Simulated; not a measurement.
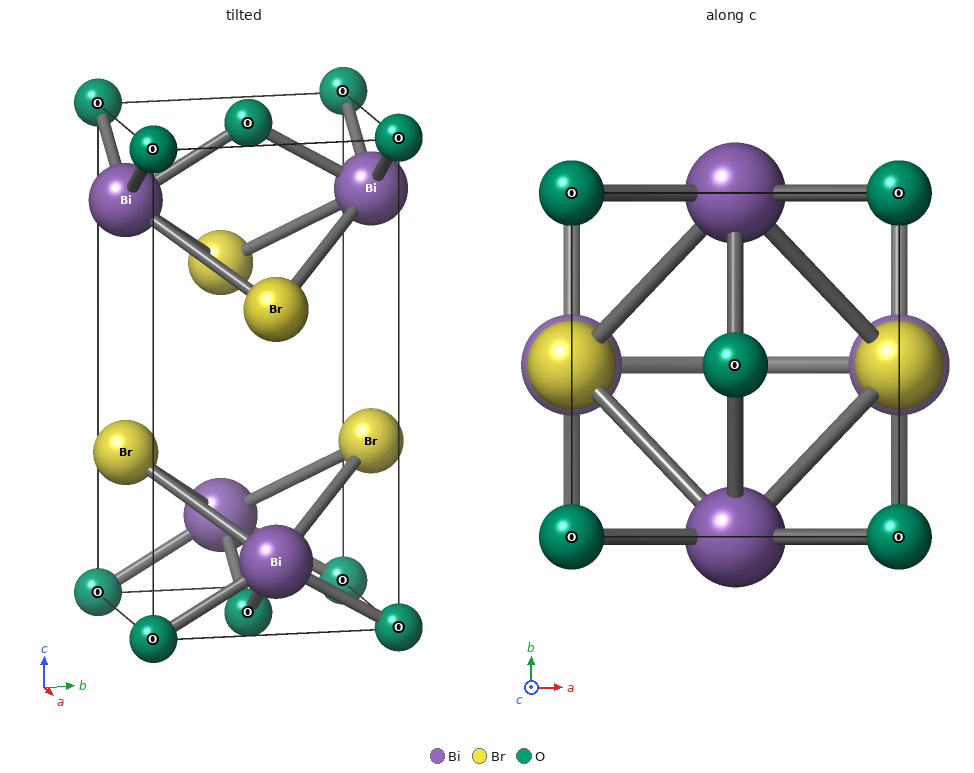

The crystal in a ball-and-stick representation, seen slightly off an axis and along the c axis. The lines enclose the conventional unit cell; boundary atoms appear with their images.

BiBrO, space group Pmmn (No. 59), a = 3.919 Å, b = 4.115 Å, c = 8.159 Å, α = 90.00°, β = 90.00°, γ = 90.00°. Origin of the cell: a structure based on an entry of the Crystallography Open Database. The cell was then strained or its atoms displaced on purpose. It went into a calculation with the program.

This one geometry was computed with an electronic-structure code (DFT, plane waves, PAW) at three levels of theory: PBE, HSE06 and r2SCAN.

> Which level gives the highest pressure at this volume, and what does that say about its equilibrium volume?

Highest: PBE (0.5 GPa), which points to the largest equilibrium volume. Lowest, with the smallest volume: HSE06 (-2.6 GPa). Levels within 0.5 GPa of each other can't be told apart.

> How does the band gap change with the level of theory?

PBE: a gap of 1.98 eV, indirect; r2SCAN: a gap of 2.35 eV, indirect; HSE06: a gap of 2.85 eV, indirect.

> Collect the results in a table.

| level | cutoff (eV) | k-mesh of the run's cell | gap (eV) | pressure (GPa) |
| --- | --- | --- | --- | --- |
| PBE | 420 | 6×6×4 | 1.98 | 0.5 |
| HSE06 | 420 | 4×4×2 | 2.85 | -2.6 |
| r2SCAN | 500 | 6×6×4 | 2.35 | -1.9 |

Gaps are taken on the k-mesh, the band path or extra points of each run.

Wall time of the runs with 6 atoms in the input: PBE single point, 3.6 s; r2SCAN single point, 9 s; HSE06 single point, 53 s. They ran on 4 threads of Arm Neoverse V2. Launch command: `dft run input.yaml --threads 4 --pin off --max-ram 4608MiB --backend cpu --events-out ev --progress --plain --runs-dir out`. This isn't a like-for-like benchmark. The hosts were shared, and the program was a development build.
